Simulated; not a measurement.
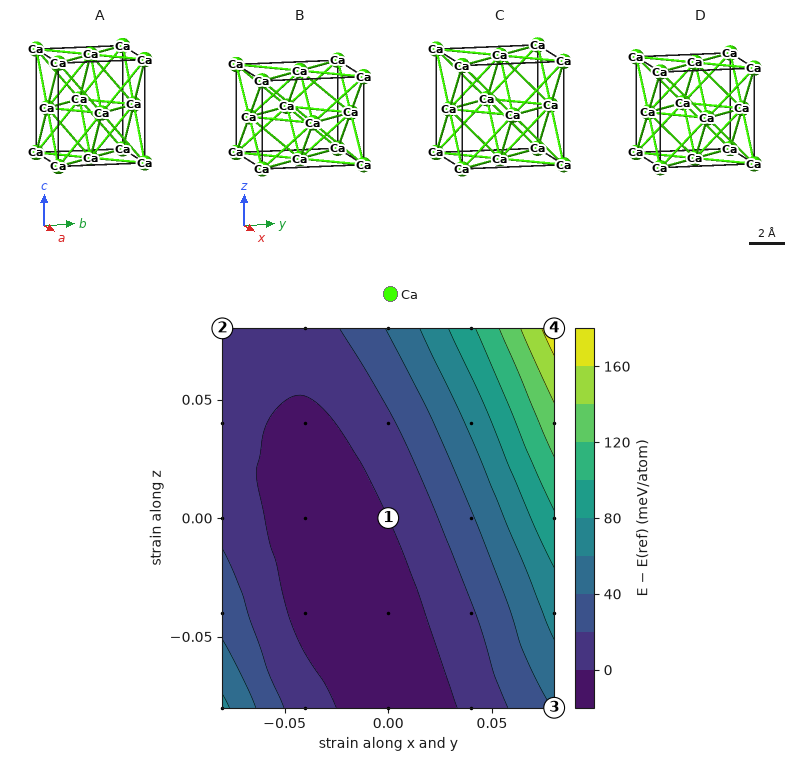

Energy scan for crystalline Ca (Fm-3m), in which the cell is strained equally along x and y and separately along z, with the atoms kept at their fractional coordinates. x, y and z are the Cartesian axes of the input. The map is interpolated between the computed points (dots). The frames are shuffled; each belongs to one numbered point. The picture is a ball-and-stick view of the conventional cell (4 times the calculation's cell), seen slightly off an axis. Lengths and directions refer to the drawn axes.

These are results of DFT PBEsol, scalar-relativistic, plane waves, PAW, not measurements. (plane-wave cutoff 420 eV; k-point mesh 14 × 14 × 14; occupations gaussian; smearing width 0.15 eV; no spin polarisation). Energies (free energies at the smearing named) are counted from the cell as listed in its source, which wasn't relaxed.

Question: Which frame belongs to which numbered point?

Answer: Point 1 is frame D, at (0.000, 0.000) and 0.0 meV/atom; 2 is frame A, at (−0.080, 0.080) and 16.2 meV/atom; 3 is frame B, at (0.080, −0.080) and 41.1 meV/atom; 4 is frame C, at (0.080, 0.080) and 171.6 meV/atom. In pairs of (strain along x and y; strain along z): the lowest computed point lies at (−0.040, 0.000) (−10.2 meV/atom), the highest at (0.080, 0.080) (171.6 meV/atom). The valley is tilted: raising the in-plane strain is made harder by raising the strain along z. Over the ranges scanned the energy rises more along the first axis, the in-plane strain. The pressure runs from −3.3 GPa at (0.080, 0.080) to 4.2 GPa at (−0.080, −0.080).

Run times: 24 of the runs behind this (PBEsol single point) needed 1.9 to 8.6 s of wall time each (median 5.5 s), on one thread of Arm Neoverse V1. Launch command: `dft run input.yaml --threads 1 --pin off --max-ram 2560MiB --backend cpu --events-out ev --progress --plain --runs-dir out`. The hosts were shared, so the times are rough. The program was a development build.
